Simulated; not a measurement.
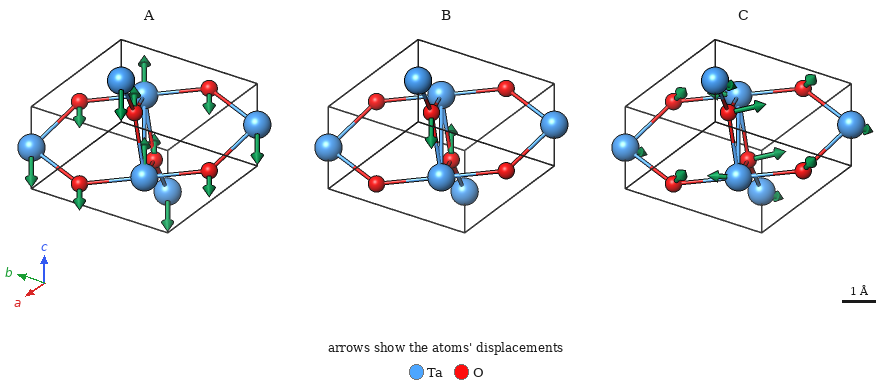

Modes of crystalline TaO₂, space group P4₂/mnm (No. 136), at the zone centre (one member of each degenerate set). Displacements are drawn as green arrows; their common scale and sign are arbitrary. Style: ball-and-stick. Shown: the cell of the calculation, from a free direction.

Level of theory: DFT PBE, scalar-relativistic, plane waves, PAW.

The frequencies depend somewhat on the k-mesh and the smearing.

### Give the symmetry species and the selection rules of each.

A is B₁u, silent by symmetry (neither infrared- nor Raman-active) (95 cm⁻¹). B is E_g, Raman-active by symmetry (435 cm⁻¹). C is E_u, infrared-active by symmetry (223 cm⁻¹). The crystal has a centre of inversion, so no mode is both. In a metal the free carriers screen the infrared response.

Cost: a run of the PBE phonon calculation behind this took 6.7 min of wall time on one thread of Intel Xeon Platinum 8259CL (Skylake/Cascade Lake), with a peak memory of 1.9 GiB. The host was shared with other jobs. The program was a development build.
